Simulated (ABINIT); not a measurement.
**Optical-spectrum calculation of PtS$_{2}$ (part 1 of 2)**

The run: optical-spectrum calculation of PtS$_{2}$ (3 atoms in the cell). Method and program: Kohn-Sham DFT of a periodic cell, LDA, PseudoDojo NC SR LDA v0.4.1 standard, no spin polarisation (ABINIT 10.8.3).

The structure derives from an entry of the Crystallography Open Database.

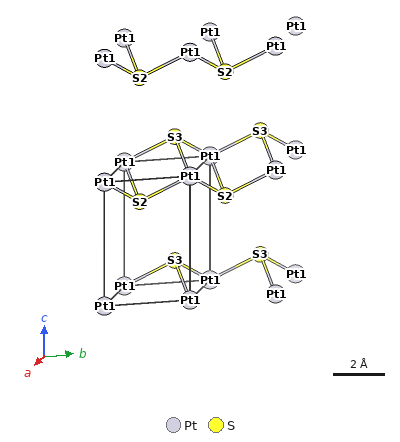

Fig. 1: The structure as given in the input (ball-and-stick view of the cell of the calculation, repeated 1 × 2 × 2, seen slightly off an axis; atoms are numbered from 1 in the order of the input). An atom can appear more than once, as a periodic image.

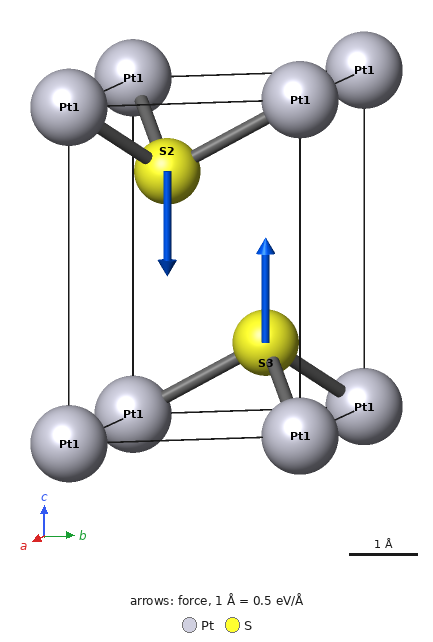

Fig. 2: Forces on the atoms as blue arrows (ball-and-stick view of the cell of the calculation, seen slightly off an axis; atoms are numbered from 1 in the order of the input). The largest act on S2, S3 (0.79 eV/Å). The geometry is not a stationary point of this energy.

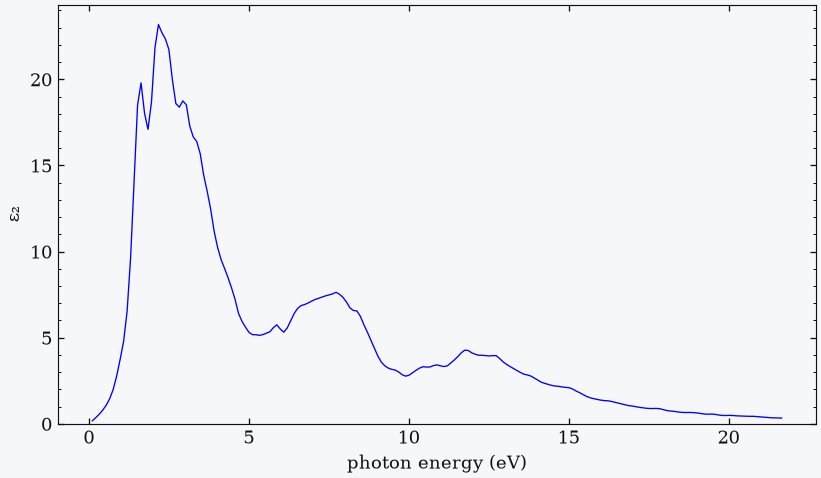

Fig. 3: Imaginary part of the dielectric function (first component that the program prints). The highest peak, 23.2, lies at 2.18 eV.

The input and output of the run follow.

The input
```
ndtset 3

pp_dirpath "./"
pseudos "Pt.upf, S.upf"

acell 3*1.0 Angstrom
rprim
     3.5432000000     0.0000000000     0.0000000000
    -1.7716000000     3.0685012107     0.0000000000
     0.0000000000     0.0000000000     5.0388000000
ntypat 2
znucl 78 16
natom 3
typat 1 2 2
xred
            0.0            0.0            0.0
            2/3            1/3   0.7730000000
            1/3            2/3   0.2270000000

ecut 35.0

ngkpt 10 10 6
nshiftk 1
shiftk 0.0 0.0 0.5
istwfk *1

ixc 7

occopt 1

nstep 80
diemac 6.0

iomode 3
prteig 0
prtebands 0

nband1 15
tolvrs1 1.0e-12
prtden1 1
prtwf1 0
kptopt1 1

iscf2 -2
getden2 1
nband2 31
nbdbuf2 4
tolwfr2 1.0e-12
nstep2 120
prtden2 0
kptopt2 1

optdriver3 8
wfk_task3 "wfk_optics_fullbz"
getwfk3 2
nband3 27
kptopt3 1
prtevk3 1
inclvkb3 2
```

File optic.abi
```
&FILES
 ddkfile_1 = 'runo_DS3_1_EVK.nc',
 ddkfile_2 = 'runo_DS3_2_EVK.nc',
 ddkfile_3 = 'runo_DS3_3_EVK.nc',
 wfkfile = 'runo_DS3_WFK.nc'
/
&PARAMETERS
 broadening = 0.007350,
 domega = 0.002,
 maxomega = 0.8,
 scissor = 0.000000,
 tolerance = 0.002
/
&COMPUTATIONS
 num_lin_comp = 2,
 lin_comp = 11,33,
 num_nonlin_comp = 0
/
```

Launched with:
```bash
abinit run.abi > log 2>&1
optic optic.abi > optic.log 2>&1
```

Log
```
.Version 10.8.3 of ABINIT
 DATASET    1 : space group P-3 m 1 (#164); Bravais hP (primitive hexag.)
================================================================================
 Values of the parameters that define the memory need for DATASET  1.
     intxc =       0    ionmov =       0      iscf =       7    lmnmax =       8
     lnmax =       8     mgfft =      54  mpssoang =       4    mqgrid =    3001
     natom =       3  nloc_mem =       1    nspden =       1   nspinor =       1
    nsppol =       1      nsym =      12    n1xccc =    2501    ntypat =       2
    occopt =       1   xclevel =       1
       mpw =        3677          nfft =       69984          nkpt =          66
================================================================================
================================================================================

 DATASET    2 : space group P-3 m 1 (#164); Bravais hP (primitive hexag.)
================================================================================
 Values of the parameters that define the memory need for DATASET  2.
     intxc =       0    ionmov =       0      iscf =      -2    lmnmax =       8
     lnmax =       8     mgfft =      54  mpssoang =       4    mqgrid =    3001
     natom =       3  nloc_mem =       1    nspden =       1   nspinor =       1
    nsppol =       1      nsym =      12    n1xccc =    2501    ntypat =       2
    occopt =       1   xclevel =       1
       mpw =        3677          nfft =       69984          nkpt =          66
================================================================================
================================================================================

 DATASET    3 : space group P-3 m 1 (#164); Bravais hP (primitive hexag.)
================================================================================
 Values of the parameters that define the memory need for DATASET  3.
     intxc =       0    ionmov =       0      iscf =       7    lmnmax =       8
     lnmax =       8     mgfft =      54  mpssoang =       4    mqgrid =    3001
     natom =       3  nloc_mem =       1    nspden =       1   nspinor =       1
    nsppol =       1      nsym =      12    n1xccc =    2501    ntypat =       2
    occopt =       1   xclevel =       1
       mpw =        3677          nfft =       69984          nkpt =          66
================================================================================
================================================================================

--------------------------------------------------------------------------------
------------- Echo of variables that govern the present computation ------------
--------------------------------------------------------------------------------
 -outvars: echo values of preprocessed input variables --------
            acell      1.8897261259E+00  1.8897261259E+00  1.8897261259E+00 Bohr
              amu      1.95080000E+02  3.20660000E+01
           diemac      6.00000000E+00
             ecut      3.50000000E+01 Hartree
           getden1          0
           getden2          1
           getden3          0
           getwfk1          0
           getwfk2          0
           getwfk3          2
             iscf1          7
             iscf2         -2
             iscf3          7
              ixc           7
           jdtset        1    2    3
                       outvar_i_n : Printing only first  50 k-points.
         kptrlatt       10    0    0      0   10    0      0    0    6
          kptrlen      5.71317120E+01
            natom           3
            nband1         15
            nband2         31
            nband3         27
           nbdbuf1          0
           nbdbuf2          4
           nbdbuf3          0
           ndtset           3
            ngfft          36      36      54
             nkpt          66
            nstep1         80
            nstep2        120
            nstep3         80
             nsym          12
           ntypat           2
        optdriver1          0
        optdriver2          0
        optdriver3          8
           prtden1          1
           prtden2          0
           prtden3          1
        prtebands           0
           prteig           0
           prtevk1          0
           prtevk2          0
           prtevk3          1
            prtwf1          0
            prtwf2          1
            prtwf3          1
            rprim      3.5432000000E+00  0.0000000000E+00  0.0000000000E+00
                      -1.7716000000E+00  3.0685012107E+00  0.0000000000E+00
                       0.0000000000E+00  0.0000000000E+00  5.0388000000E+00
           shiftk      0.00000000E+00  0.00000000E+00  5.00000000E-01
          spgroup         164
           tolvrs1     1.00000000E-12
           tolvrs2     0.00000000E+00
           tolvrs3     0.00000000E+00
           tolwfr1     0.00000000E+00
           tolwfr2     1.00000000E-12
           tolwfr3     0.00000000E+00
            typat      1  2  2
         wfk_task1          0
         wfk_task2          0
         wfk_task3          7
                       outvars : Printing only first  50 k-points.
           xangst      0.0000000000E+00  0.0000000000E+00  0.0000000000E+00
                       1.7716000000E+00  1.0228337369E+00  3.8949924000E+00
                      -3.0056425965E-16  2.0456674738E+00  1.1438076000E+00
            xcart      0.0000000000E+00  0.0000000000E+00  0.0000000000E+00
                       3.3478388047E+00  1.9328756351E+00  7.3604688985E+00
                      -5.6798413397E-16  3.8657512702E+00  2.1614831047E+00
             xred      0.0000000000E+00  0.0000000000E+00  0.0000000000E+00
                       6.6666666667E-01  3.3333333333E-01  7.7300000000E-01
                       3.3333333333E-01  6.6666666667E-01  2.2700000000E-01
            znucl       78.00000   16.00000

================================================================================

 chkinp: Checking input parameters for consistency, jdtset=   1.

 chkinp: Checking input parameters for consistency, jdtset=   2.

 chkinp: Checking input parameters for consistency, jdtset=   3.

================================================================================
== DATASET  1 ==================================================================

--- !DatasetInfo
iteration_state: {dtset: 1, }
dimensions: {natom: 3, nkpt: 66, mband: 15, nsppol: 1, nspinor: 1, nspden: 1, mpw: 3677, }
cutoff_energies: {ecut:  35.0, pawecutdg:  -1.0, }
electrons: {nelect:   3.00000000E+01, charge:   0.00000000E+00, occopt:   1.00000000E+00, tsmear:   1.00000000E-02, }
meta: {optdriver: 0, ionmov: 0, optcell: 0, iscf: 7, paral_kgb: 0, }
...

 Exchange-correlation functional for the present dataset will be:
  LDA: Perdew-Wang 92 LSD fit to Ceperley-Alder data - ixc=7
  J.P.Perdew and Y.Wang, PRB 45, 13244 (1992)

 Real(R)+Recip(G) space primitive vectors, cartesian coordinates (Bohr,Bohr^-1):
 R(1)=  6.6956776  0.0000000  0.0000000  G(1)=  0.1493501  0.0862273  0.0000000
 R(2)= -3.3478388  5.7986269  0.0000000  G(2)=  0.0000000  0.1724546  0.0000000
 R(3)=  0.0000000  0.0000000  9.5219520  G(3)=  0.0000000  0.0000000  0.1050205
 Unit cell volume ucvol=  3.6969680E+02 bohr^3
 Angles (23,13,12)=  9.00000000E+01  9.00000000E+01  1.20000000E+02 degrees

 getcut: wavevector=  0.0000  0.0000  0.0000  ngfft=  36  36  54
         ecut(hartree)=     35.000   => boxcut(ratio)=   2.01887

--- Pseudopotential description ------------------------------------------------
- pspini: atom type   1  psp file is ./Pt.upf
  78.00000  18.00000  180309                  znucl, zion, pspdat
12 -1012 3 -1 1340                            pspcod,pspxc,lmax,lloc,mmax
     nproj     2     2     2     2

- pspini: atom type   2  psp file is ./S.upf
  16.00000   6.00000  180309                  znucl, zion, pspdat
12 -1012 2 -1 1132                            pspcod,pspxc,lmax,lloc,mmax
     nproj     2     2     2     0

   1.31476878E+03                                ecore*ucvol(ha*bohr**3)
--------------------------------------------------------------------------------

================================================================================

--- !BeginCycle
iteration_state: {dtset: 1, }
solver: {iscf: 7, nstep: 80, nline: 4, wfoptalg: 0, }
tolerances: {tolvrs: 1.00E-12, }
...
```
